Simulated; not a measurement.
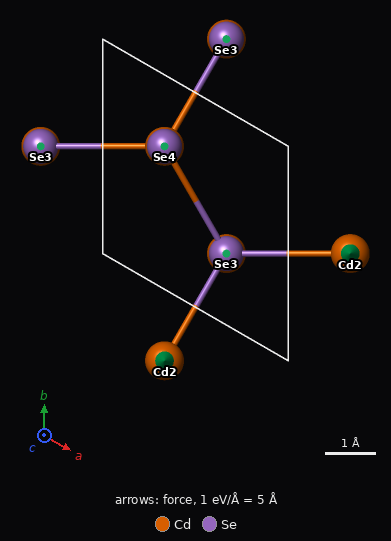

Starting geometry of crystalline CdSe (set up in P6_3mc) with the computed forces as green arrows. Style: ball-and-stick. Shown: the cell of the calculation, along the c axis.

The run lets cell and atoms move.

Computed with Kohn-Sham DFT of a periodic cell, PBE, built-in PAW.

The input:
```yaml
crystal:
  lattice:
    - [4.3, 0.0, 0.0]
    - [-2.15, 3.7239092363, 0.0]
    - [0.0, 0.0, 7.02]
  atoms:
    - { symbol: Cd, position: [0.6666666667, 0.3333333333, 0.5] }
    - { symbol: Cd, position: [0.3333333333, 0.6666666667, 0.0] }
    - { symbol: Se, position: [0.6666666667, 0.3333333333, 0.885] }
    - { symbol: Se, position: [0.3333333333, 0.6666666667, 0.385] }
hamiltonian:
  xc: pbe
  pseudopotentials: { kind: paw }
kpoints:
  mp_grid: { grid: [7, 7, 4] }
scf:
  occupations: { method: fermi_dirac, width: 0.05 }
output:
  forces: true
  stress: true
relax:
  f_tol: 0.01
  max_steps: 40
  cell: { stress_tol: 0.05 }
```

Launched with:
```bash
dft run input.yaml --threads 2 --pin off --max-ram 5632MiB --backend cpu --events-out ev --progress --plain --runs-dir out
```

What follows when this structure is relaxed?

It isn't relaxed: the largest force vector, on Cd atoms, is 0.28 eV/Å. The atoms end up moving mostly along the starting forces (cosine between the two patterns 1.00). The largest moves relative to the cell, 0.033 Å, are those of Cd and Se atoms. By element the largest moves are Se 0.033 Å, Cd 0.033 Å. The drawn cell changes as follows: a = b 4.300 → 4.383 Å (+1.9 %), c 7.020 → 7.155 Å (+1.9 %); the volume changes by +5.9 %. Some distances before and after: Cd–Se 2.611 → 2.682 Å, Cd–Se 2.703 → 2.689 Å. The space group stays P6_3mc (No. 186). The energy falls by 76.6 meV per cell of the calculation in 3 accepted moves (4 points after the start). The largest force component goes from 0.28 to 0.0023 eV/Å. Pressure: 3.01 GPa at the start and 0.00 GPa at the end. At 1 point the geometry stayed and the basis and grid were re-selected for the new cell (energy shift of 1.3 meV per cell of the calculation at most each time).

Time and hardware: the PBE cell relaxation behind this (4 atoms in its input) took 39 s (wall time) on 2 threads of Intel Xeon at 2.5 GHz (Skylake/Cascade Lake), with a peak memory of 0.45 GiB. The host was shared, so the time is rough. The program was a development build.
